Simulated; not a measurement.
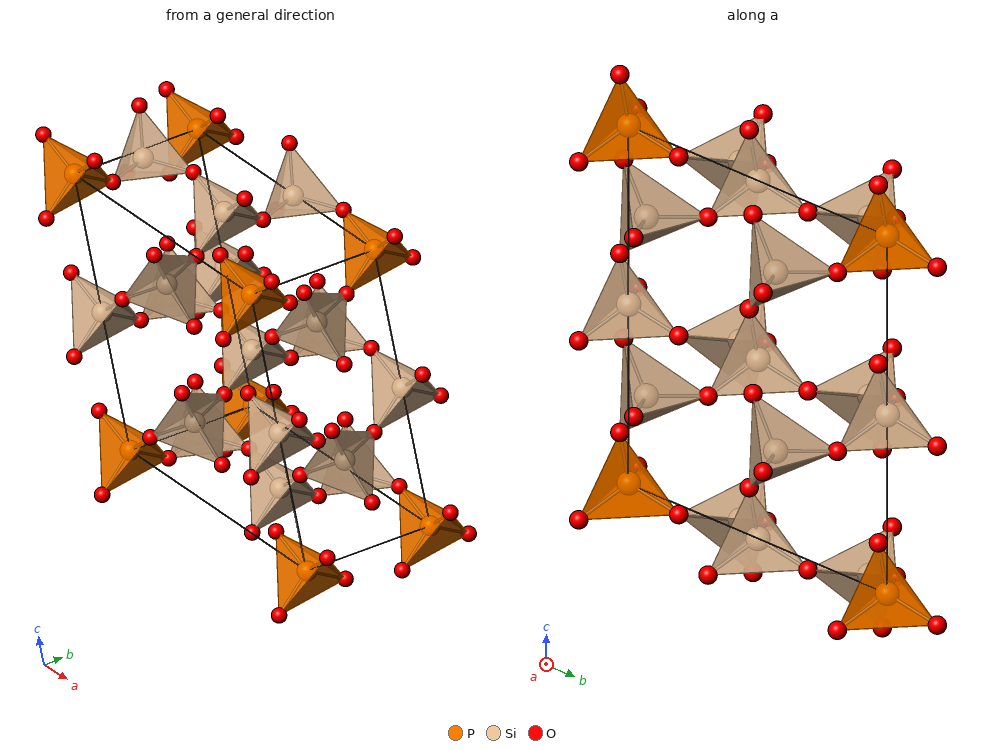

Structure drawing (polyhedral), viewed from a general direction and along the a axis. The cell (the run's own, in a reduced setting) is outlined; an atom on or near a face, edge or corner is repeated at each equivalent position. Some neighbours outside the box are added.

Lattice: a = 7.309 Å, b = 7.309 Å, c = 9.833 Å, α = 109.65°, β = 109.65°, γ = 95.46°.

The composition is Si11PO24.

> To which atoms is each Si bonded?

Each Si has four O in a tetrahedral arrangement at about 1.6 Å.

> Describe the environment of the P atoms.

Each P has four O in a tetrahedral arrangement at about 1.6 Å.

> What kind of network do the bonds form?

The bonds build a three-dimensional framework.

> Which coordination polyhedra are shown, and how do they join?

The polyhedra are PO4 tetrahedra and SiO4 tetrahedra; they share corners.

Provenance: a measured structure from the Crystallography Open Database, repeated into a supercell with a point defect put in. Earlier steps of the study may have refined or changed the cell and positions. It was run through an electronic-structure code as a DFT input.

At this level of theory the cell isn't at rest (compressed, at 9 GPa and force components up to 1.5 eV/Å), so its distances can differ from those at equilibrium, the more so the softer the solid.

Timing: the run behind this (36 atoms in its input) took 3 min of wall time on 4 threads of Intel Xeon 6975P-C (Granite Rapids), with a peak memory of 2.6 GiB. The command was `dft run input.yaml --threads 4 --pin off --max-ram 8192MiB --backend cpu --events-out ev --progress --plain --runs-dir out`. The host was shared, and the program was a development build.
